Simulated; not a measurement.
Single-point calculation of WS$_{2}$ (part 1 of 2)

WS$_{2}$ (slab, 27 atoms in the cell), computed with DFT PBE+D3(BJ), scalar-relativistic, plane waves, PAW, no spin polarisation.

The structure derives from an entry of the Crystallography Open Database. It belongs to a series of runs on one base structure; here: the slab at its places in the relaxed adsorbed structure. Figures and captions count atoms from 1; the log counts them from 0 in places.

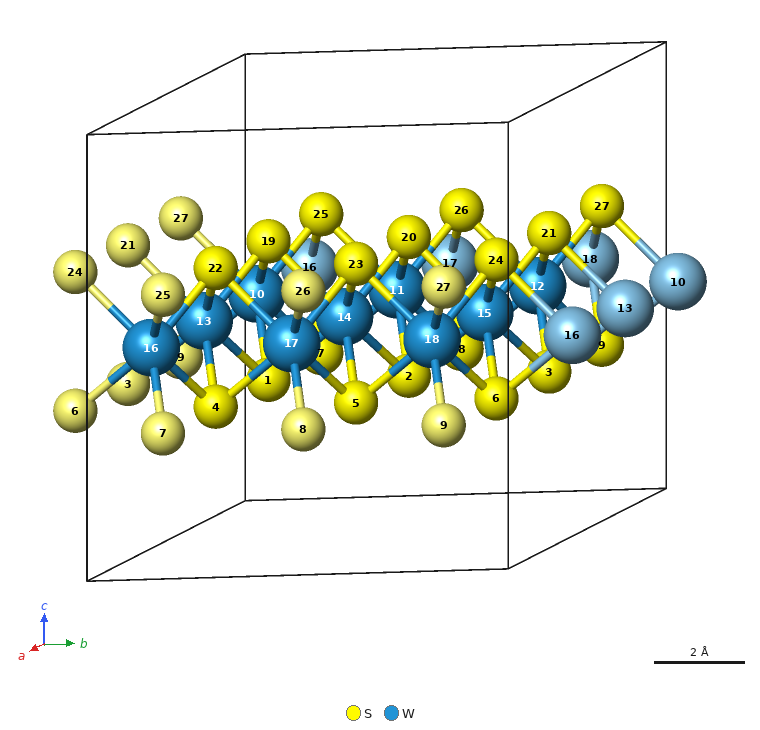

The input geometry (ball-and-stick view of the cell of the calculation, with the vacuum cut short, seen slightly off an axis; neighbours outside the cell are drawn fainter; atoms are numbered from 1 in the order of the input). An atom can appear more than once, as a periodic image. Near neighbours in the periodic cell (some may lie outside the picture): S has 3 W at 2.41 Å; W has 6 S at 2.41 Å.

**Key numbers**

```json
{"quantity": "outcome", "value": "converged"}
{"quantity": "electrons treated", "value": "234"}
{"quantity": "free energy", "value": "−109731.2075 eV"}
{"quantity": "vacuum level above the Fermi level, top face", "value": "4.72 eV"}
{"quantity": "vacuum level above the Fermi level, bottom face", "value": "4.72 eV"}
{"quantity": "Fermi energy", "value": "−0.378 eV"}
{"quantity": "gap on the k-point mesh", "value": "1.93 eV"}
{"quantity": "vacuum level above the Fermi level (upper face)", "value": "4.72 eV"}
{"quantity": "largest force (length of the vector)", "value": "0.053 eV/Å"}
{"quantity": "hardware", "value": "4 threads of AMD EPYC (Zen 5), 32 GiB of memory available, shared host"}
{"quantity": "wall time", "value": "8.6 s (CPU time 32 s)"}
{"quantity": "peak memory", "value": "5 GiB"}
```

Spin–orbit coupling is left out, which matters for W.

**Input file**
```yaml
crystal:
  lattice:
    - [9.4716094029, 0.0, 0.0]
    - [-4.7358047015, 8.2026543577, 0.0]
    - [0.0, 0.0, 23.8473666289]
  atoms:
    - { symbol: S, position: [0.4444444444, 0.2222222222, 0.3354668095] }
    - { symbol: S, position: [0.4444444444, 0.5555555556, 0.3354668095] }
    - { symbol: S, position: [0.4444444444, 0.8888888889, 0.3354668095] }
    - { symbol: S, position: [0.7777777778, 0.2222222222, 0.3354668095] }
    - { symbol: S, position: [0.7777777778, 0.5555555556, 0.3354668095] }
    - { symbol: S, position: [0.7777777778, 0.8888888889, 0.3354668095] }
    - { symbol: S, position: [0.1111111111, 0.2222222222, 0.3354668095] }
    - { symbol: S, position: [0.1111111111, 0.5555555556, 0.3354668095] }
    - { symbol: S, position: [0.1111111111, 0.8888888889, 0.3354668095] }
    - { symbol: W, position: [0.2221564315, 0.1111029104, 0.4015772263] }
    - { symbol: W, position: [0.2222140805, 0.4444444502, 0.4016229389] }
    - { symbol: W, position: [0.2221831447, 0.7777353546, 0.4015850234] }
    - { symbol: W, position: [0.5555736448, 0.1111335737, 0.4015639577] }
    - { symbol: W, position: [0.5556160933, 0.4445401449, 0.4015748378] }
    - { symbol: W, position: [0.5555849424, 0.7777312818, 0.4015863941] }
    - { symbol: W, position: [0.8889121072, 0.1110840805, 0.4016130172] }
    - { symbol: W, position: [0.8888819213, 0.4444839829, 0.4016136539] }
    - { symbol: W, position: [0.8888602016, 0.7777650083, 0.4016137541] }
    - { symbol: S, position: [0.4444237729, 0.222356037, 0.4675580487] }
    - { symbol: S, position: [0.444477328, 0.5555507335, 0.4677544808] }
    - { symbol: S, position: [0.4444464709, 0.8888065171, 0.4675975791] }
    - { symbol: S, position: [0.7778380574, 0.2222445407, 0.4676923938] }
    - { symbol: S, position: [0.7777395564, 0.5555454606, 0.4677687757] }
    - { symbol: S, position: [0.7777424778, 0.8888777689, 0.4677656437] }
    - { symbol: S, position: [0.111142752, 0.2221915916, 0.4677694063] }
    - { symbol: S, position: [0.1111160676, 0.5556058628, 0.4677667396] }
    - { symbol: S, position: [0.1111076251, 0.8888896757, 0.4676972427] }
basis:
  ecutwfc: 420
kpoints:
  mp_grid: { grid: [2, 2, 1] }
hamiltonian:
  xc: pbe
  dispersion: d3bj
scf:
  occupations: { method: gaussian, width: 0.05 }
output:
  forces: true
  eigenvalues: true
  write_density: true
  volumetric_format: npy
efield:
  axis: 3
  dipole_correction: true
  ramp_width: 0.04
```

Launch command:
```bash
dft run input.yaml --threads 4 --pin off --max-ram 10240MiB --backend cpu --events-out ev --progress --plain --runs-dir out
```

**Output**
```
Engine: dft, x86_64-unknown-linux-gnu
Pseudopotentials: kind: paw
Pseudopotential: S, paw, valence charge 6, recommended cutoff 420 eV (normal), S.paw
Pseudopotential: W, paw, valence charge 14, recommended cutoff 420 eV (normal), W.paw
Functional definition: PBE
  parameter kappa = 0.804
  parameter beta = 0.06672455060314922
  exchange = pbe_x(kappa = kappa, mu = beta*pi^2/3)
  correlation = pbe_c(beta = beta)
Crystal: 27 atoms, lattice volume = 1852.758 Å³
Basis set: ecut = 420 eV, 36139 PW (Γ), exchange–correlation on 128×128×320 points (8 copies of the dense FFT grid, shifted against one another)
Bands: 144, of which v1, the nominal top of the filled ones, is band 117 counted from 1 (116 counted from 0)
Symmetry: 1 space group operations
Space group: P1 (ITA 1), of the structure as read, at distance tolerance 1.2e-4 Å
k-points: 4
Non-local potential: S, projectors of the file, l = 0: 2, l = 1: 2, l = 2: 2
Non-local potential: W, projectors of the file, l = 0: 3, l = 1: 2, l = 2: 2, l = 3: 1
PAW form: soft (Blöchl's): semilocal exchange-correlation on the pseudo side does not see the compensation charge
PAW one-centre angular grid: S, 110 points (default); XC on 64 Gauss nodes
PAW one-centre angular grid: W, 590 points (default); XC on 64 Gauss nodes
Initial density: superposition of atomic densities (neutral atoms: chi_scale 0, normalization atom), corrected by the library's trained network
Initial wavefunctions: pseudopotential atomic-orbital guess
Functional: x = pbe(κ = 0.804, μ = 0.2195149727645171), c = pbe(β = 0.06672455060314922)
SCF iter   1: F=—  HF=-109731.160260 eV  |F-HF|=—  |Δ(HF+E_count)|=         —  Δρ=3.03e-3  dr2=2.21e-1  ethr=1.77e-3  p=0.000 e·Å  D=2.31e-5 V/Å  ΔV_dip=-0.00 eV  dr2_dipole=3.37e-8  V_vac-E_F(+/−)=5.03/5.03 eV  ⟨swp⟩=9.5  Hψ=2913  notcnv=0
efield: sawtooth ramp at fractional position 0.8816 (placed from the atoms, in the widest stretch of the axis that holds none; the zero of the levels goes with the place), width 0.0400; the density the first Hamiltonian is built on has a dipole p = 0.000 e·Å; the dipole correction subtracts the counter field D = 2.31e-5 V/Å, which shifts the + side's vacuum level by -0.00 eV against the − side's; the planar-averaged density in the ramp window peaks in size at 1.0e-5 e/Å³
preconditioner: auto → Resta (q_TF=auto, 1.933 Å⁻¹)  ε∞=2.7  [insulator: Δε(μ)=1.932 eV  Ē_g=8.335 eV  σ=0.050 eV  W_gap=1.00  n_scr=212 (ndim 8)  ℏωp=11.0 eV  f_vac=0.711  D(μ)=0.00/eV (n_scr^D=0)  ε∞_Penn≈2.7  vacuum switching on, ρ_ref=5.0e-3 e/Å³]
SCF iter   2: F=—  HF=-109731.192148 eV  |F-HF|=—  |Δ(HF+E_count)|=   3.19e-2  Δρ=1.86e-3  dr2=9.23e-2  ethr=9.44e-5  p=0.000 e·Å  D=5.42e-6 V/Å  ΔV_dip=-0.00 eV  dr2_dipole=1.92e-10  V_vac-E_F(+/−)=4.78/4.78 eV  ⟨swp⟩=3.2  Hψ=1063  notcnv=0  defer=88
SCF iter   3: F=—  HF=-109731.191442 eV  |F-HF|=—  |Δ(HF+E_count)|=   7.06e-4  Δρ=1.06e-3  dr2=1.00e-2  ethr=3.95e-5  p=0.000 e·Å  D=3.63e-6 V/Å  ΔV_dip=-0.00 eV  dr2_dipole=5.84e-9  V_vac-E_F(+/−)=4.83/4.83 eV  ⟨swp⟩=2.0  Hψ=769  notcnv=0  defer=88
SCF iter   4: F=—  HF=-109731.206454 eV  |F-HF|=—  |Δ(HF+E_count)|=   1.50e-2  Δρ=1.77e-4  dr2=4.25e-4  ethr=4.28e-6  p=-0.000 e·Å  D=-1.13e-5 V/Å  ΔV_dip=0.00 eV  dr2_dipole=3.12e-8  V_vac-E_F(+/−)=4.74/4.74 eV  ⟨swp⟩=2.2  Hψ=795  notcnv=0  defer=88
SCF iter   5: F=—  HF=-109731.206915 eV  |F-HF|=—  |Δ(HF+E_count)|=   4.61e-4  Δρ=8.98e-5  dr2=5.86e-4  ethr=1.82e-7  p=0.000 e·Å  D=1.95e-5 V/Å  ΔV_dip=-0.00 eV  dr2_dipole=4.56e-7  V_vac-E_F(+/−)=4.72/4.72 eV  ⟨swp⟩=3.0  Hψ=1035  notcnv=0  defer=88
SCF iter   6: F=—  HF=-109731.206863 eV  |F-HF|=—  |Δ(HF+E_count)|=   5.24e-5  Δρ=2.60e-5  dr2=3.57e-5  ethr=1.82e-7  p=-0.000 e·Å  D=-6.67e-6 V/Å  ΔV_dip=0.00 eV  dr2_dipole=1.98e-9  V_vac-E_F(+/−)=4.72/4.72 eV  ⟨swp⟩=2.0  Hψ=725  notcnv=0  defer=88
SCF iter   7: F=—  HF=-109731.207534 eV  |F-HF|=—  |Δ(HF+E_count)|=   6.71e-4  Δρ=4.32e-6  dr2=5.51e-7  ethr=1.53e-8  p=-0.000 e·Å  D=-6.93e-6 V/Å  ΔV_dip=0.00 eV  dr2_dipole=7.38e-10  V_vac-E_F(+/−)=4.72/4.72 eV  ⟨swp⟩=2.2  Hψ=844  notcnv=0  defer=88
SCF iter   8: F=—  HF=-109731.207534 eV  |F-HF|=—  |Δ(HF+E_count)|=   1.92e-7  Δρ=3.85e-6  dr2=7.86e-7  ethr=4.27e-11  p=-0.000 e·Å  D=-2.93e-6 V/Å  ΔV_dip=0.00 eV  dr2_dipole=9.67e-9  V_vac-E_F(+/−)=4.72/4.72 eV  ⟨swp⟩=15.8  Hψ=3487  notcnv=0
SCF iter   9: F=—  HF=-109731.207534 eV  |F-HF|=—  |Δ(HF+E_count)|=   6.37e-8  Δρ=1.51e-6  dr2=1.17e-7  ethr=2.36e-10  p=-0.000 e·Å  D=-8.13e-6 V/Å  ΔV_dip=0.00 eV  dr2_dipole=1.62e-9  V_vac-E_F(+/−)=4.72/4.72 eV  ⟨swp⟩=2.0  Hψ=736  notcnv=0
SCF iter  10: F=-109731.207534 eV  HF=-109731.207534 eV  |F-HF|=2.28e-9  |Δ(HF+E_count)|=   7.79e-9  Δρ=2.85e-7  dr2=2.65e-9  ethr=4.27e-11  p=-0.000 e·Å  D=-6.61e-6 V/Å  ΔV_dip=0.00 eV  dr2_dipole=1.48e-13  V_vac-E_F(+/−)=4.72/4.72 eV  ⟨swp⟩=4.8  Hψ=1781  notcnv=0
SCF 1 converged in 10 iterations: F = -109731.207534 eV  dr2 = 2.65e-9
  greatest PAW one-centre occupation: 1.000 electrons in one spin orbital (limit 2), on the W atom at site 10 (counted from 0), in its partial waves of l = 0
```

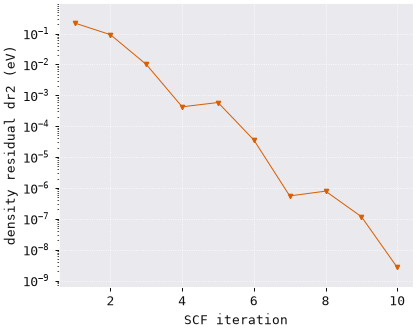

Convergence of the self-consistent field: density residual dr2 against the SCF iteration. The residual falls almost steadily, with no more than small rises.

```
SCF converged after 10 iterations
Free energy (F): -109731.207534 eV
Harris-Foulkes:  -109731.207534 eV  (|F-HF|=2.28e-9)
Internal energy: -109731.207534 eV  (E = F + TS)
E sigma→0 (E₀):  -109731.207534 eV
Fermi energy:    -0.378373 eV
Dipole field:    D = -0.000006 V/Å  (p = -0.000066 e·Å, saw-weighted, corrected)
Work function:   Φ+ = 4.7158 eV   Φ− = 4.7157 eV
Levels:          The Fermi level and band energies are counted from a zero that moves with the ramp; work functions are not
--- Per-component energies (eV) ---
  E_band       = -4582.867769
  E_kinetic    = 5997.657503
  E_local      = -183085.546410  (includes V_loc(G=0)·N_el)
  E_nonlocal   = 515.670226
  E_hartree    = 88470.154989
  E_xc         = -4159.408508
  E_vxc        = -3735.058108  (∫ρ·V_xc dr)
  E_paw        = -87868.215860  (= ΣΔE_a)
  E_vpaw       = -1215.900687  (= ΣTr[D̂ρ^β])
  E_aug_tail   = -0.000560  (compensation charges beyond the density's cutoff)
  E_efield     = 0.000000  (sawtooth field / dipole correction)
  E_vefield    = -0.000001  (∫n·V_field dr)
  E_ewald      = 70406.864931
  E_disp       = -8.383845  (pairwise vdW)
  E_smearing   = -0.000000  (= −TS)
  E_closure    = 0.000000  (closes the sum)
  Σ components = -109731.207534   (vs F -109731.207534, Δ=0.00e0)
--- Forces (eV/Å), atoms counted from 1 ---
  atom   1  S     -0.00382817     0.00383942    -0.01131973
  atom   2  S     -0.00582914    -0.00227594    -0.00226716
  atom   3  S      0.00184980    -0.00416543    -0.00774543
  atom   4  S      0.00701312     0.00382196     0.00128552
  atom   5  S      0.00441899     0.00498229    -0.00131444
  atom   6  S      0.00379012     0.00080259     0.00161146
  atom   7  S     -0.00517220     0.00440207     0.00230921
  atom   8  S     -0.00032476    -0.00539939     0.00449927
  atom   9  S     -0.00473839    -0.00438766    -0.00283950
  atom  10  W     -0.00066662    -0.00021007    -0.00763216
  atom  11  W      0.00059324    -0.00128229    -0.00362626
  atom  12  W     -0.00284557    -0.00024582    -0.00755728
  atom  13  W      0.00674188    -0.00120713    -0.00612788
  atom  14  W     -0.00416905     0.00177181    -0.00338724
  atom  15  W      0.00093168     0.00112554    -0.00414478
  atom  16  W     -0.00109815     0.00360791    -0.00668197
  atom  17  W      0.00713937    -0.00017254    -0.00684571
  atom  18  W     -0.00100880    -0.00103131    -0.00489127
  atom  19  S      0.01046729    -0.01275004     0.05074992
  atom  20  S     -0.00130501     0.00127354    -0.00793979
  atom  21  S     -0.00489417     0.01113420     0.03924933
  atom  22  S     -0.00963851    -0.00432498     0.01208745
  atom  23  S      0.00092164     0.00142566    -0.00947601
  atom  24  S      0.00206588    -0.00081000    -0.00902069
  atom  25  S     -0.00369501     0.00136963    -0.00987098
  atom  26  S      0.00060570    -0.00288356    -0.00929043
  atom  27  S      0.00267416     0.00158914     0.01018261
  max |Σ_I F_I| component: 3.95e-6 eV/Å
--- Band table (eV) ---
```
